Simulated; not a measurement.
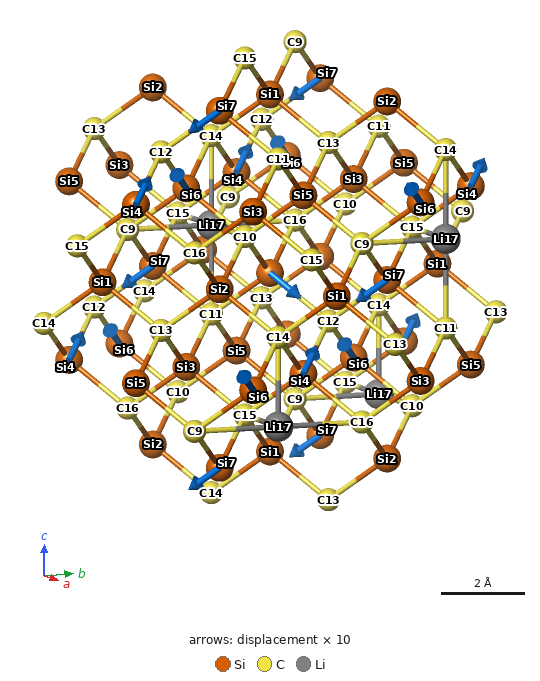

A relaxation of a defect cell of composition LiSi₈C₈. The starting structure is drawn; blue arrows show the displacements, magnified 10 times.

Style: ball-and-stick. Shown: the atoms within 5.8 Å of the atom that moves most (axes of the conventional cell (4 times the calculation's cell)), slightly off an axis. Lengths and directions refer to the drawn axes.

Case: Li interstitial, charge +0, atoms relaxed at the host's cell.

Method: DFT PBE, scalar-relativistic, plane waves, PAW. Settings: plane-wave cutoff 420 eV; k-point mesh 4 × 4 × 4; occupations gaussian; smearing width 0.01 eV; collinear spin; atoms relaxed in a fixed cell; force threshold 0.025 eV/Å; at most 45 steps.

What happened in the run?

Answer. The largest moves, 0.10 Å, are those of Si atoms. Largest moves by element: Si 0.10 Å, C 0.02 Å. Li stays in place. The cell stays as it was. Some distances before and after: C–Si 1.896 → 1.794 Å, Li–Si 1.896 → 1.999 Å, C–Si 1.896 → 1.924 Å, C–Li 2.190 → 2.173 Å. Among the angles between lasting bonds that change: Si–C–Si 109.5° → 116.1°, C–Si–C 109.5° → 106.0°, C–Si–C 109.5° → 112.8°. Over 3 geometry steps the energy falls by 1.165 eV per cell of the calculation. The largest force component goes from 3.1 to 0.01 eV/Å. The program noted that the starting moments weren't kept.

Limits of the set-up: the periodic images lie only 6.2 Å apart, so the values are limited by the cell's size.

Timing: the PBE relaxation behind this (17 atoms in its input) took 8.4 s of wall time on 4 threads of Intel Xeon 6975P-C (Granite Rapids), with a peak memory of 0.6 GiB. Launch command: `dft run input.yaml --threads 4 --pin off --max-ram 8192MiB --backend cpu --events-out ev --progress --plain --runs-dir out`. The machine was shared, so the time is rough. The program was a development build.
